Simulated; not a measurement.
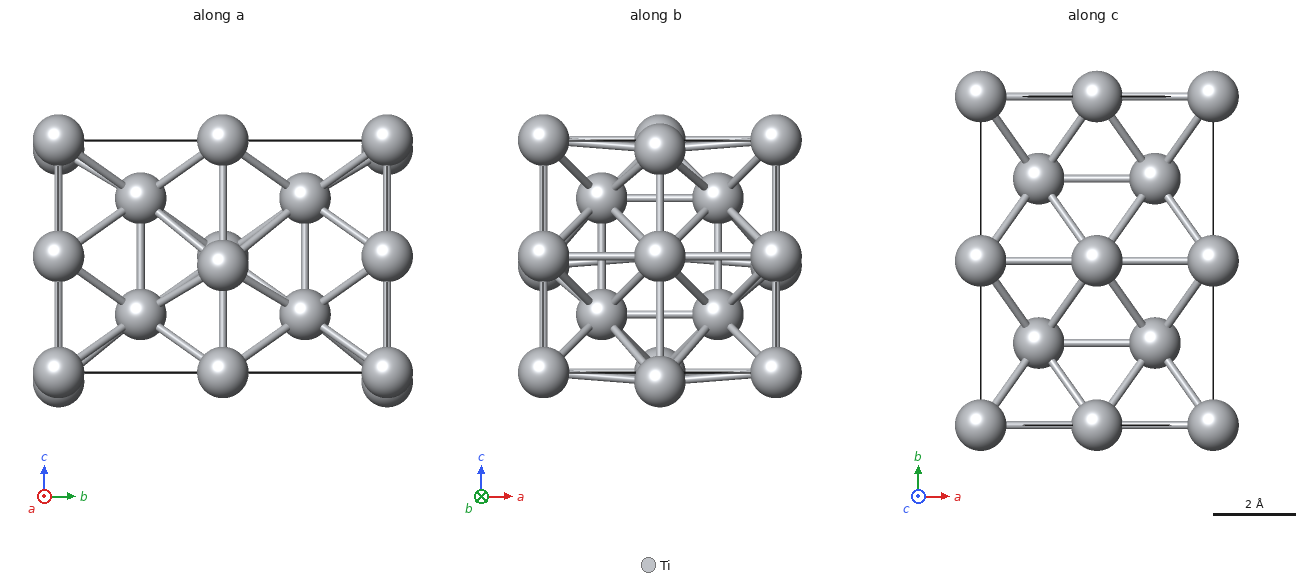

View along the a axis, along the b axis and along the c axis, drawn as a ball-and-stick model. The edges of the conventional unit cell are marked.

Cell dimensions are a = 5.74 Å, b = 8.11 Å, c = 5.74 Å, α = 90.00°, β = 90.00°, γ = 90.00°.

The composition is Ti.

**What lattice type does the structure have?**

Body-centred orthorhombic.

**Identify the space group.**

Imm2 (No. 44), with Ti on 2b, Ti on 2b, Ti on 8e, Ti on 2a and Ti on 2a.

Provenance: a structure as deposited in the Crystallography Open Database. The cell was then strained or its atoms displaced on purpose. It was the input of a calculation with the program.

At this level of theory the run's own cell isn't at rest (force components up to 1.1 eV/Å), so its distances can differ from those at equilibrium, the more so the softer the solid.

Time and hardware: the PBEsol single point behind this (8 atoms in its input) took 39 s on 2 threads of AMD EPYC 9R45 (Zen 5), with a peak memory of 2.2 GiB. The host was shared, and the program was a development build.
